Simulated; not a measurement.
# Run report: Si23C, geometry relaxation (part 1 of 3)

The run: geometry relaxation of Si23C (slab, 24 atoms in the cell). Method and program: DFT PBE, scalar-relativistic, plane waves, PAW, no spin polarisation.

The structure derives from an entry of the Crystallography Open Database. The input holds or restrains some coordinates. It belongs to a series of runs on one base structure; here: C in place of Si, atoms relaxed.

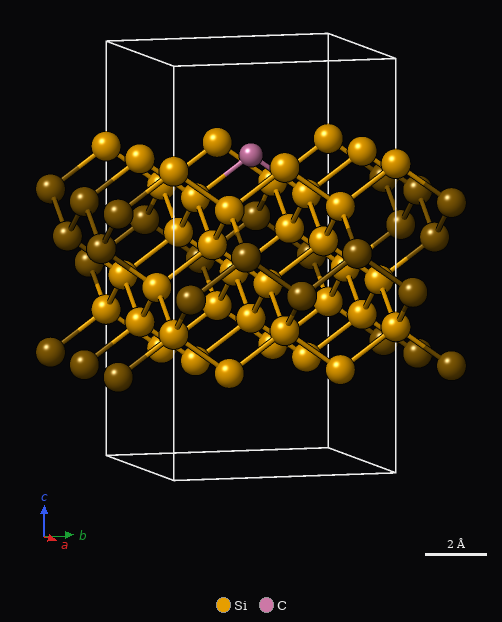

The structure as given in the input (ball-and-stick view of the cell of the calculation, with the vacuum cut short, seen slightly off an axis; neighbours outside the cell are drawn fainter). An atom can appear more than once, as a periodic image. Near neighbours in the periodic cell (some may lie outside the picture): Si has 2 Si at 2.35 Å; Si has 4 Si at 2.35 Å; Si has 1 C at 2.35 Å and 3 Si at 2.35 Å; C has 2 Si at 2.35 Å.

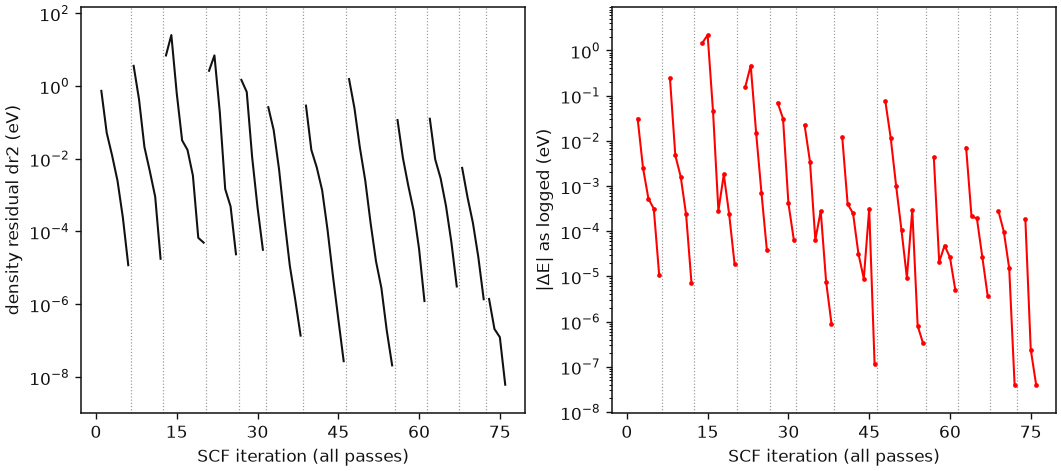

Convergence of the self-consistent field: density residual dr2 and size of the energy change against the SCF iteration. The dotted lines part the SCF passes of the relaxation: geometry steps, rejected trials and re-solves on a re-selected basis. The 12 passes take 4 to 9 iterations each, 76 in all.

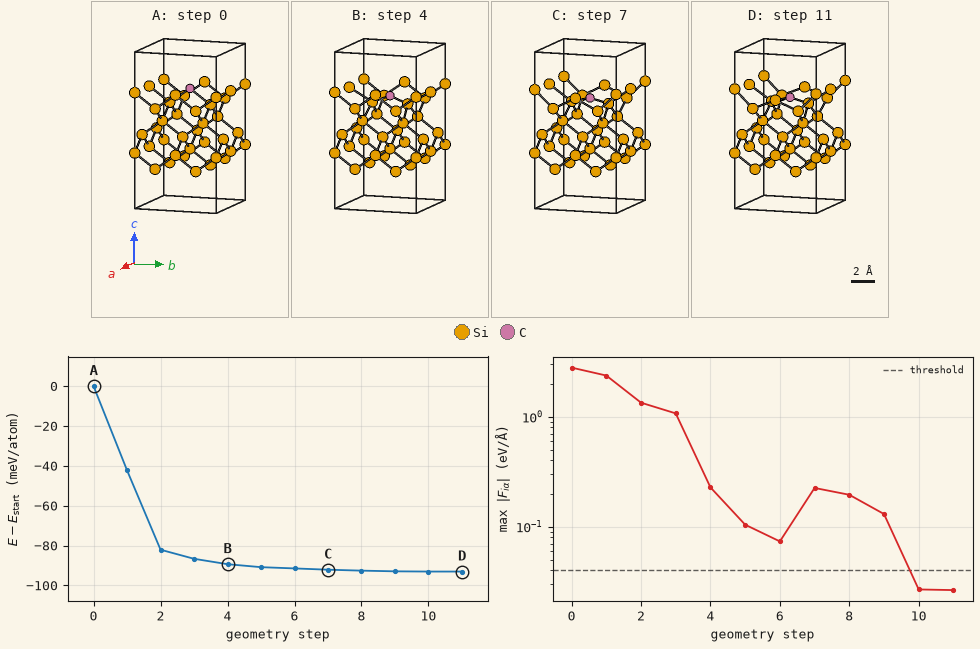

Frames of the restrained relaxation (ball-and-stick view of the cell of the calculation, with the vacuum cut short (origin shifted), seen slightly off an axis) above the curves, on which the letters mark them (the first geometry is step 0 here and step 1 in the log).

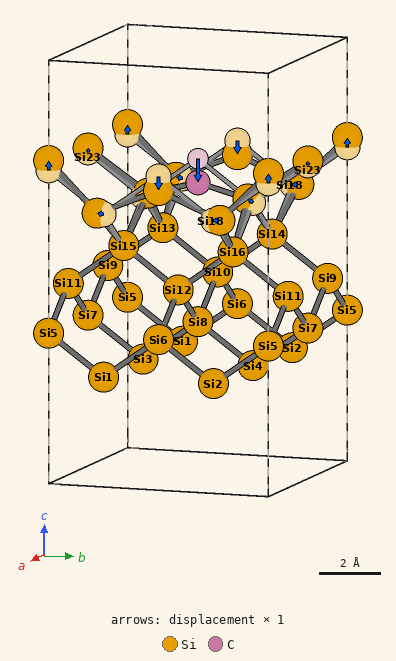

Start (faint) and end (solid) with the displacements as blue arrows, at true length (ball-and-stick view of the cell of the calculation, with the vacuum cut short (origin shifted), seen slightly off an axis). The energy falls by 93.0 meV per atom in 11 geometry steps. The largest force component left free by the constraints goes from 2.8 to 0.026 eV/Å. C24 moves most: 0.80 Å. By element the largest moves are C 0.80 Å, Si 0.46 Å. The lattice vectors keep their values. Among the contacts that change: Si19–C24 2.352 → 1.796 Å, Si19–Si23 2.352 → 2.516 Å, Si13–Si19 2.352 → 2.405 Å, Si17–Si22 2.352 → 2.317 Å. New near contacts form: Si19–C24 (2.35 → 1.80 Å), Si20–C24 (2.35 → 1.80 Å). Among the angles that change: Si19–C24–Si20 109.5° → 151.3°, Si17–Si22–Si18 109.5° → 135.7°, Si23–Si19–C24 109.5° → 132.2°. (Atoms are counted from 1 in the order of the input.)

The input and output of the run follow.

The input:
```yaml
crystal:
  lattice:
    - [7.680509, 0.0, 0.0]
    - [0.0, 7.680509, 0.0]
    - [0.0, 0.0, 24.7886751213]
  atoms:
    - { symbol: Si, position: [0.0, 0.25, 0.3630690207] }
    - { symbol: Si, position: [0.0, 0.75, 0.3630690207] }
    - { symbol: Si, position: [0.5, 0.25, 0.3630690207] }
    - { symbol: Si, position: [0.5, 0.75, 0.3630690207] }
    - { symbol: Si, position: [0.0, 0.0, 0.4178414104] }
    - { symbol: Si, position: [0.0, 0.5, 0.4178414104] }
    - { symbol: Si, position: [0.5, 0.0, 0.4178414104] }
    - { symbol: Si, position: [0.5, 0.5, 0.4178414104] }
    - { symbol: Si, position: [0.25, 0.0, 0.4726138001] }
    - { symbol: Si, position: [0.25, 0.5, 0.4726138001] }
    - { symbol: Si, position: [0.75, 0.0, 0.4726138001] }
    - { symbol: Si, position: [0.75, 0.5, 0.4726138001] }
    - { symbol: Si, position: [0.25, 0.25, 0.5273861999] }
    - { symbol: Si, position: [0.25, 0.75, 0.5273861999] }
    - { symbol: Si, position: [0.75, 0.25, 0.5273861999] }
    - { symbol: Si, position: [0.75, 0.75, 0.5273861999] }
    - { symbol: Si, position: [0.0, 0.25, 0.5821585896] }
    - { symbol: Si, position: [0.0, 0.75, 0.5821585896] }
    - { symbol: Si, position: [0.5, 0.25, 0.5821585896] }
    - { symbol: Si, position: [0.5, 0.75, 0.5821585896] }
    - { symbol: Si, position: [0.0, 0.0, 0.6369309793] }
    - { symbol: Si, position: [0.0, 0.5, 0.6369309793] }
    - { symbol: Si, position: [0.5, 0.0, 0.6369309793] }
    - { symbol: C, position: [0.5, 0.5, 0.6369309793] }
basis:
  ecutwfc: 420.0
  fft_grid_basis: typed
kpoints:
  mp_grid: { grid: [4, 4, 1] }
hamiltonian:
  xc: pbe
  pseudopotentials: { kind: paw }
scf:
  occupations: { method: gaussian, width: 0.1 }
output:
  forces: true
  eigenvalues: true
efield:
  axis: 3
  dipole_correction: true
  ramp_width: 0.04
relax:
  adjacent_minimum: "off"
  f_tol: 0.04
  max_steps: 40
  constraints: [{ sites: [0, 1, 2, 3, 4, 5, 6, 7, 8, 9, 10, 11] }]
```

Launched with:
```bash
dft run input.yaml --threads 4 --pin off --max-ram 8847MiB --backend cpu --events-out ev --progress --plain --runs-dir out
```

Output:
```
Engine: dft, aarch64-unknown-linux-gnu
Pseudopotentials: kind: paw
Pseudopotential: Si, paw, valence charge 4, recommended cutoff 420 eV (normal), Si.paw
Pseudopotential: C, paw, valence charge 4, recommended cutoff 420 eV (normal), C.paw
Functional definition: PBE
  parameter kappa = 0.804
  parameter beta = 0.06672455060314922
  exchange = pbe_x(kappa = kappa, mu = beta*pi^2/3)
  correlation = pbe_c(beta = beta)
Crystal: 24 atoms, lattice volume = 1462.289 Å³
Basis set: ecut = 420 eV, 28607 PW (Γ), exchange–correlation on 108×108×360 points (8 copies of the dense FFT grid, shifted against one another)
Bands: 72, of which v1, the nominal top of the filled ones, is band 48 counted from 1 (47 counted from 0)
Symmetry: 4 space group operations
Space group: Pmm2 (ITA 25), of the structure as read, at distance tolerance 1.1e-4 Å
k-points: 9 of 16
Non-local potential: Si, projectors of the file, l = 0: 2, l = 1: 2, l = 2: 2
Non-local potential: C, projectors of the file, l = 0: 2, l = 1: 2, l = 2: 1
PAW form: soft (Blöchl's): semilocal exchange-correlation on the pseudo side does not see the compensation charge
PAW one-centre angular grid: Si, 110 points (default); XC on 64 Gauss nodes
PAW one-centre angular grid: C, 110 points (default); XC on 64 Gauss nodes
Initial density: superposition of atomic densities (neutral atoms: chi_scale 0, normalization atom), corrected by the library's trained network
Initial wavefunctions: pseudopotential atomic-orbital guess
Functional: x = pbe(κ = 0.804, μ = 0.2195149727645171), c = pbe(β = 0.06672455060314922)
SCF iter   1: F=—  HF=-14855.233288 eV  |F-HF|=—  |Δ(HF+E_count)|=         —  Δρ=2.27e-3  dr2=7.29e-1  ethr=1.77e-3  p=-0.126 e·Å  D=-1.56e-2 V/Å  ΔV_dip=0.39 eV  dr2_dipole=2.76e-1  V_vac-E_F(+/−)=5.72/5.33 eV  ⟨swp⟩=8.4  Hψ=3761  notcnv=0  defer=23
efield: sawtooth ramp at fractional position 0.9800 (placed from the atoms, in the widest stretch of the axis that holds none; the zero of the levels goes with the place), width 0.0400; the density the first Hamiltonian is built on has a dipole p = -0.126 e·Å; the dipole correction subtracts the counter field D = -1.56e-2 V/Å, which shifts the + side's vacuum level by +0.39 eV against the − side's; the planar-averaged density in the ramp window peaks in size at 2.1e-6 e/Å³
preconditioner: auto → LDOS  [metal: Δε(μ)=0.029 eV  Ē_g=6.925 eV  σ=0.100 eV  W_gap=0.16  n_scr=128 (ndim 8)  ℏωp=9.5 eV  f_vac=0.561  D(μ)=15.70/eV (n_scr^D=74)  β→1.0]
SCF iter   2: F=—  HF=-14855.202064 eV  |F-HF|=—  |Δ(HF+E_count)|=   3.12e-2  Δρ=7.76e-4  dr2=5.11e-2  ethr=7.59e-4  p=-0.071 e·Å  D=-8.74e-3 V/Å  ΔV_dip=0.22 eV  dr2_dipole=1.95e-3  V_vac-E_F(+/−)=5.59/5.38 eV  ⟨swp⟩=1.0  Hψ=747  notcnv=0  defer=28
SCF iter   3: F=—  HF=-14855.199546 eV  |F-HF|=—  |Δ(HF+E_count)|=   2.52e-3  Δρ=4.06e-4  dr2=1.22e-2  ethr=5.33e-5  p=-0.059 e·Å  D=-7.33e-3 V/Å  ΔV_dip=0.18 eV  dr2_dipole=1.60e-3  V_vac-E_F(+/−)=5.55/5.37 eV  ⟨swp⟩=2.2  Hψ=753  notcnv=0  defer=28
SCF iter   4: F=—  HF=-14855.199018 eV  |F-HF|=—  |Δ(HF+E_count)|=   5.28e-4  Δρ=1.77e-4  dr2=2.48e-3  ethr=1.27e-5  p=-0.055 e·Å  D=-6.79e-3 V/Å  ΔV_dip=0.17 eV  dr2_dipole=1.77e-5  V_vac-E_F(+/−)=5.53/5.36 eV  ⟨swp⟩=2.0  Hψ=837  notcnv=0  defer=28
SCF iter   5: F=—  HF=-14855.198704 eV  |F-HF|=—  |Δ(HF+E_count)|=   3.14e-4  Δρ=4.59e-5  dr2=2.39e-4  ethr=2.58e-6  p=-0.053 e·Å  D=-6.62e-3 V/Å  ΔV_dip=0.16 eV  dr2_dipole=2.54e-5  V_vac-E_F(+/−)=5.52/5.36 eV  ⟨swp⟩=2.1  Hψ=927  notcnv=0  defer=29
SCF iter   6: F=-14855.198687 eV  HF=-14855.198693 eV  |F-HF|=5.89e-6  |Δ(HF+E_count)|=   1.08e-5  Δρ=1.28e-5  dr2=1.18e-5  ethr=4.17e-8  p=-0.053 e·Å  D=-6.59e-3 V/Å  ΔV_dip=0.16 eV  dr2_dipole=6.51e-7  V_vac-E_F(+/−)=5.52/5.35 eV  ⟨swp⟩=16.2  Hψ=4471  notcnv=0
SCF 1 converged in 6 iterations: F = -14855.198687 eV  dr2 = 1.18e-5
  greatest PAW one-centre occupation: 0.731 electrons in one spin orbital (limit 2), on the C atom at site 23 (counted from 0), in its partial waves of l = 0
relax step   1: F+E_penalty+E_count = -14855.19868738 eV  Δ(F+E_penalty+E_count) = +0.000e0 eV  max|allowed force component| = 2.798e0 eV/Å  Δτ_max = 0.0000 Å  (6 SCF iters, dr2 threshold 4.00e-5 eV, accepted)
Initial density: handed on by an earlier stage of this run
Initial wavefunctions: those handed on with the density
SCF iter   1: F=—  HF=-14856.467675 eV  |F-HF|=—  |Δ(HF+E_count)|=         —  Δρ=9.92e-3  dr2=3.55e0  ethr=3.10e-3  p=-0.053 e·Å  D=-6.59e-3 V/Å  ΔV_dip=0.16 eV  dr2_dipole=1.51e-2  V_vac-E_F(+/−)=5.52/5.35 eV  ⟨swp⟩=4.0  Hψ=1597  notcnv=0  defer=125
efield: sawtooth ramp at fractional position 0.9800 (handed on by an earlier solve), width 0.0400; the density the first Hamiltonian is built on has a dipole p = -0.053 e·Å; the dipole correction subtracts the counter field D = -6.59e-3 V/Å, which shifts the + side's vacuum level by +0.16 eV against the − side's; the planar-averaged density in the ramp window peaks in size at 2.6e-8 e/Å³
preconditioner: auto → LDOS  [metal: Δε(μ)=0.029 eV  Ē_g=6.960 eV  σ=0.100 eV  W_gap=0.16  n_scr=128 (ndim 8)  ℏωp=9.5 eV  f_vac=0.563  D(μ)=13.50/eV (n_scr^D=58)  β→1.0]
SCF iter   2: F=—  HF=-14856.218737 eV  |F-HF|=—  |Δ(HF+E_count)|=   2.49e-1  Δρ=3.68e-3  dr2=4.24e-1  ethr=3.10e-3  p=-0.027 e·Å  D=-3.40e-3 V/Å  ΔV_dip=0.08 eV  dr2_dipole=9.74e-3  V_vac-E_F(+/−)=5.44/5.36 eV  ⟨swp⟩=2.0  Hψ=850  notcnv=0  defer=131
SCF iter   3: F=—  HF=-14856.213991 eV  |F-HF|=—  |Δ(HF+E_count)|=   4.75e-3  Δρ=1.08e-3  dr2=2.09e-2  ethr=4.41e-4  p=-0.021 e·Å  D=-2.63e-3 V/Å  ΔV_dip=0.07 eV  dr2_dipole=2.26e-3  V_vac-E_F(+/−)=5.43/5.36 eV  ⟨swp⟩=2.0  Hψ=695  notcnv=0  defer=138
SCF iter   4: F=—  HF=-14856.212385 eV  |F-HF|=—  |Δ(HF+E_count)|=   1.61e-3  Δρ=3.20e-4  dr2=4.56e-3  ethr=2.18e-5  p=-0.020 e·Å  D=-2.48e-3 V/Å  ΔV_dip=0.06 eV  dr2_dipole=6.27e-4  V_vac-E_F(+/−)=5.43/5.37 eV  ⟨swp⟩=2.0  Hψ=1023  notcnv=0  defer=137
SCF iter   5: F=—  HF=-14856.212620 eV  |F-HF|=—  |Δ(HF+E_count)|=   2.35e-4  Δρ=1.60e-4  dr2=8.96e-4  ethr=4.75e-6  p=-0.019 e·Å  D=-2.31e-3 V/Å  ΔV_dip=0.06 eV  dr2_dipole=9.91e-6  V_vac-E_F(+/−)=5.43/5.37 eV  ⟨swp⟩=1.0  Hψ=509  notcnv=0  defer=137
SCF iter   6: F=-14856.212611 eV  HF=-14856.212613 eV  |F-HF|=1.74e-6  |Δ(HF+E_count)|=   7.16e-6  Δρ=2.41e-5  dr2=1.77e-5  ethr=1.04e-7  p=-0.017 e·Å  D=-2.11e-3 V/Å  ΔV_dip=0.05 eV  dr2_dipole=2.52e-9  V_vac-E_F(+/−)=5.42/5.37 eV  ⟨swp⟩=15.6  Hψ=4517  notcnv=0
SCF 2 converged in 6 iterations: F = -14856.212611 eV  dr2 = 1.77e-5
[... from here on the iterations of each SCF are left out, up to the last one ...]
relax step   2: F+E_penalty+E_count = -14856.21261097 eV  Δ(F+E_penalty+E_count) = -1.014e0 eV  max|allowed force component| = 2.370e0 eV/Å  Δτ_max = 0.1948 Å  (6 SCF iters, dr2 threshold 1.00e-4 eV, accepted)
efield: sawtooth ramp at fractional position 0.9800 (handed on by an earlier solve), width 0.0400; the density the first Hamiltonian is built on has a dipole p = -0.017 e·Å; the dipole correction subtracts the counter field D = -2.11e-3 V/Å, which shifts the + side's vacuum level by +0.05 eV against the − side's; the planar-averaged density in the ramp window peaks in size at 5.3e-8 e/Å³
preconditioner: auto → LDOS  [metal: Δε(μ)=0.049 eV  Ē_g=7.020 eV  σ=0.100 eV  W_gap=0.27  n_scr=128 (ndim 8)  ℏωp=9.5 eV  f_vac=0.564  D(μ)=10.38/eV (n_scr^D=36)  β→1.0]
SCF 3 converged in 8 iterations: F = -14857.168163 eV  dr2 = 4.92e-5
relax step   3: F+E_penalty+E_count = -14857.16816280 eV  Δ(F+E_penalty+E_count) = -9.556e-1 eV  max|allowed force component| = 1.342e0 eV/Å  Δτ_max = 0.1950 Å  (8 SCF iters, dr2 threshold 1.00e-4 eV, accepted)
efield: sawtooth ramp at fractional position 0.9800 (handed on by an earlier solve), width 0.0400; the density the first Hamiltonian is built on has a dipole p = 0.041 e·Å; the dipole correction subtracts the counter field D = 5.07e-3 V/Å, which shifts the + side's vacuum level by -0.13 eV against the − side's; the planar-averaged density in the ramp window peaks in size at 4.8e-8 e/Å³
preconditioner: auto → LDOS  [metal: Δε(μ)=0.028 eV  Ē_g=7.044 eV  σ=0.100 eV  W_gap=0.15  n_scr=128 (ndim 8)  ℏωp=9.5 eV  f_vac=0.566  D(μ)=10.25/eV (n_scr^D=36)  β→1.0]
SCF 4 converged in 6 iterations: F = -14857.277532 eV  dr2 = 2.36e-5
relax step   4: F+E_penalty+E_count = -14857.27753179 eV  Δ(F+E_penalty+E_count) = -1.094e-1 eV  max|allowed force component| = 1.073e0 eV/Å  Δτ_max = 0.1947 Å  (6 SCF iters, dr2 threshold 1.00e-4 eV, accepted)
efield: sawtooth ramp at fractional position 0.9800 (handed on by an earlier solve), width 0.0400; the density the first Hamiltonian is built on has a dipole p = 0.079 e·Å; the dipole correction subtracts the counter field D = 9.79e-3 V/Å, which shifts the + side's vacuum level by -0.24 eV against the − side's; the planar-averaged density in the ramp window peaks in size at 6.6e-8 e/Å³
preconditioner: auto → LDOS  [metal: Δε(μ)=0.036 eV  Ē_g=7.020 eV  σ=0.100 eV  W_gap=0.20  n_scr=128 (ndim 8)  ℏωp=9.5 eV  f_vac=0.567  D(μ)=11.63/eV (n_scr^D=48)  β→1.0]
SCF 5 converged in 5 iterations: F = -14857.342481 eV  dr2 = 3.13e-5
relax step   5: F+E_penalty+E_count = -14857.34248140 eV  Δ(F+E_penalty+E_count) = -6.495e-2 eV  max|allowed force component| = 2.276e-1 eV/Å  Δτ_max = 0.0810 Å  (5 SCF iters, dr2 threshold 1.00e-4 eV, accepted)
efield: sawtooth ramp at fractional position 0.9800 (handed on by an earlier solve), width 0.0400; the density the first Hamiltonian is built on has a dipole p = 0.072 e·Å; the dipole correction subtracts the counter field D = 8.89e-3 V/Å, which shifts the + side's vacuum level by -0.22 eV against the − side's; the planar-averaged density in the ramp window peaks in size at 1.3e-7 e/Å³
preconditioner: auto → LDOS  [metal: Δε(μ)=0.075 eV  Ē_g=7.019 eV  σ=0.100 eV  W_gap=0.36  n_scr=128 (ndim 8)  ℏωp=9.5 eV  f_vac=0.565  D(μ)=12.45/eV (n_scr^D=48)  β→1.0]
SCF 6 converged in 7 iterations: F = -14857.378313 eV  dr2 = 1.37e-7
relax step   6: F+E_penalty+E_count = -14857.37831297 eV  Δ(F+E_penalty+E_count) = -3.583e-2 eV  max|allowed force component| = 1.042e-1 eV/Å  Δτ_max = 0.1182 Å  (7 SCF iters, dr2 threshold 3.24e-6 eV, accepted)
efield: sawtooth ramp at fractional position 0.9800 (handed on by an earlier solve), width 0.0400; the density the first Hamiltonian is built on has a dipole p = 0.075 e·Å; the dipole correction subtracts the counter field D = 9.29e-3 V/Å, which shifts the + side's vacuum level by -0.23 eV against the − side's; the planar-averaged density in the ramp window peaks in size at 2.2e-8 e/Å³
preconditioner: auto → LDOS  [metal: Δε(μ)=0.005 eV  Ē_g=7.018 eV  σ=0.100 eV  W_gap=0.03  n_scr=128 (ndim 8)  ℏωp=9.5 eV  f_vac=0.565  D(μ)=12.50/eV (n_scr^D=48)  β→1.0]
SCF 7 converged in 8 iterations: F = -14857.393373 eV  dr2 = 2.72e-8
relax step   7: F+E_penalty+E_count = -14857.39337254 eV  Δ(F+E_penalty+E_count) = -1.506e-2 eV  max|allowed force component| = 7.340e-2 eV/Å  Δτ_max = 0.1060 Å  (8 SCF iters, accepted)
efield: sawtooth ramp at fractional position 0.9800 (handed on by an earlier solve), width 0.0400; the density the first Hamiltonian is built on has a dipole p = 0.083 e·Å; the dipole correction subtracts the counter field D = 1.02e-2 V/Å, which shifts the + side's vacuum level by -0.25 eV against the − side's; the planar-averaged density in the ramp window peaks in size at 2.7e-8 e/Å³
preconditioner: auto → LDOS  [metal: Δε(μ)=0.053 eV  Ē_g=7.010 eV  σ=0.100 eV  W_gap=0.29  n_scr=128 (ndim 8)  ℏωp=9.5 eV  f_vac=0.565  D(μ)=10.30/eV (n_scr^D=36)  β→1.0]
SCF 8 converged in 9 iterations: F = -14857.408827 eV  dr2 = 2.08e-8
relax step   8: F+E_penalty+E_count = -14857.40882737 eV  Δ(F+E_penalty+E_count) = -1.545e-2 eV  max|allowed force component| = 2.250e-1 eV/Å  Δτ_max = 0.1968 Å  (9 SCF iters, accepted)
efield: sawtooth ramp at fractional position 0.9800 (handed on by an earlier solve), width 0.0400; the density the first Hamiltonian is built on has a dipole p = 0.125 e·Å; the dipole correction subtracts the counter field D = 1.54e-2 V/Å, which shifts the + side's vacuum level by -0.38 eV against the − side's; the planar-averaged density in the ramp window peaks in size at 1.3e-8 e/Å³
preconditioner: auto → LDOS  [metal: Δε(μ)=0.012 eV  Ē_g=7.000 eV  σ=0.100 eV  W_gap=0.07  n_scr=128 (ndim 8)  ℏωp=9.5 eV  f_vac=0.565  D(μ)=12.19/eV (n_scr^D=48)  β→1.0]
SCF 9 converged in 6 iterations: F = -14857.420060 eV  dr2 = 1.22e-6
```

Cost: the PBE relaxation behind this (24 atoms in its input) took 6.8 min of wall time on 4 threads of Arm Neoverse V2, with a peak memory of 2.3 GiB. The host was shared, so the time is rough. The program was a development build.
